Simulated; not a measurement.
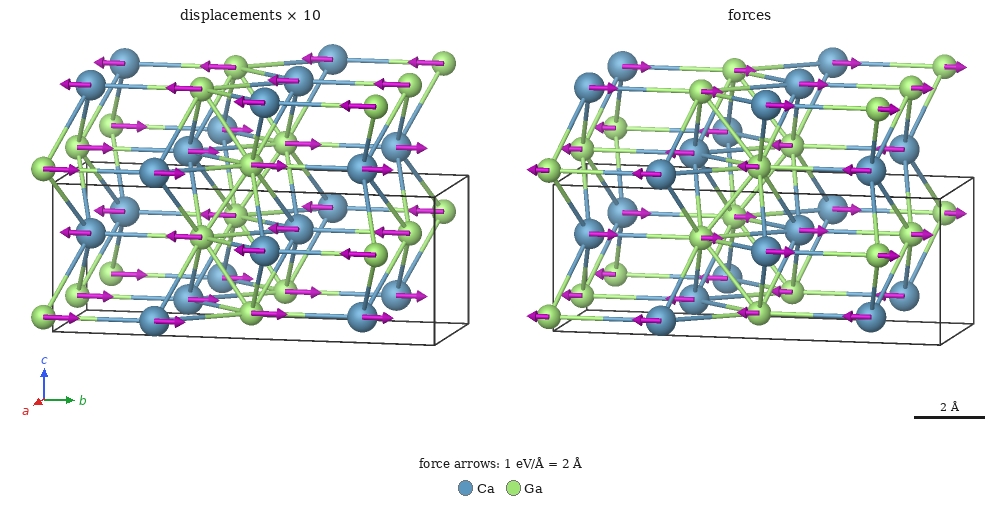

Left: a symmetric starting cell of CaGa, with purple arrows for the displacements applied to it (without the part that the change of the cell carries along). Right: the displaced structure with the computed forces. Besides, the cell is strained by +1.3 % along b, −1.2 % along c, −2.1 % along a (volume −2.0 %). Style: ball-and-stick. Shown: the conventional cell (2 times the calculation's cell), repeated 2 × 1 × 2 with one cell outlined, slightly off an axis. Lengths and directions refer to the drawn axes.

All numbers below come from an electronic-structure code, DFT PBE, scalar-relativistic, plane waves, PAW. (plane-wave cutoff 420 eV; k-point mesh 10 × 10 × 10; occupations gaussian; smearing width 0.1 eV; no spin polarisation)

Question: Where do the forces point?

Answer: Atoms are displaced by up to 0.11 Å (root mean square over those that move 0.10 Å) relative to the cell. No relaxation follows. The starting cell wasn't computed here and needn't be at equilibrium, so pressure and forces aren't due to the change alone. Some distances before and after: Ga–Ga 2.618 → 2.737 Å, Ca–Ga 3.163 → 3.066 Å, Ca–Ga 3.294 → 3.322 Å, Ca–Ga 3.185 → 3.190 Å. The space group stays Cmcm (No. 63). The pressure is 1.8 GPa (not all of it need come from the change, since the unchanged cell can be under pressure at this level too). The principal stresses (compression positive) are 3.6 GPa along c, 1.4 GPa along a, 0.4 GPa along b. The largest forces, 0.43 eV/Å, act on 2 Ca atoms of the calculation's cell. The forces point straight back along the displacements (cosine −0.98).

Run time: the PBE single point behind this (4 atoms in its input) took 34 s on one thread (processor not recorded). The program was a development build.
